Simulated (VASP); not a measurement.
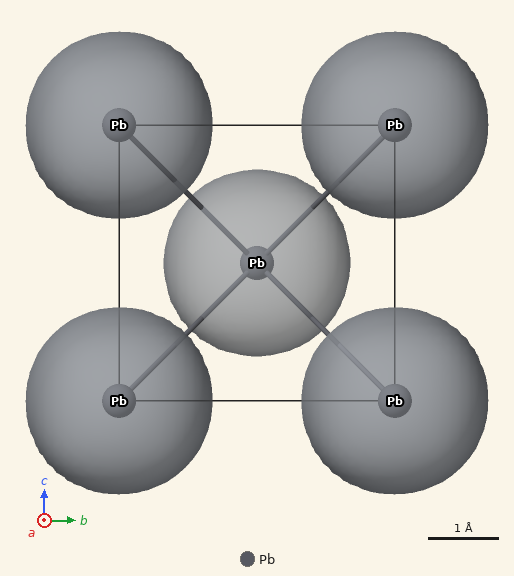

Pb. Isosurface of the valence charge density (pseudo) at 0.2 e/Å³ (grey), seen along the a axis. Sticks mark near contacts.

Space group Im-3m; a cell that goes back to a database of computed crystals (as listed there, or changed since), not necessarily the ambient phase; computed pressure about 2 GPa in this cell.

Computed with VASP 6.6.1, Kohn-Sham DFT of a periodic cell, RPBE, VASP PAW PBE potentials, recommended, release 54.

In a PAW calculation such maps are meaningful between the atoms, not at the nuclei.

```cif
data_structure
_symmetry_space_group_name_H-M 'P 1'
_symmetry_Int_Tables_number 1
_cell_length_a 3.9593
_cell_length_b 3.9593
_cell_length_c 3.9593
_cell_angle_alpha 90.000
_cell_angle_beta 90.000
_cell_angle_gamma 90.000
_cell_volume 62.07
loop_
_atom_site_label
_atom_site_type_symbol
_atom_site_fract_x
_atom_site_fract_y
_atom_site_fract_z
_atom_site_occupancy
Pb1 Pb 0.00000 0.00000 0.00000 1
Pb2 Pb 0.50000 0.50000 0.50000 1
```

Which contacts does the surface bridge?

Answer. At this value the density breaks into separate islands; it holds about 85 % of the electrons treated as valence. It bridges none of the near contacts. It is pinched off along the shortest Pb–Pb (3.43 Å) contacts. On the grid the lowest density along these lines, outside the cores, is 0.13 e/Å³ (Pb–Pb, 3.43 Å).

Time and hardware: the RPBE single point behind this took 14 s of wall time on one MPI rank of Intel Xeon Platinum 8488C (Sapphire Rapids). Command: `mpirun -np 1 vasp_std > vasp.out`. The host was shared, so the time is rough.
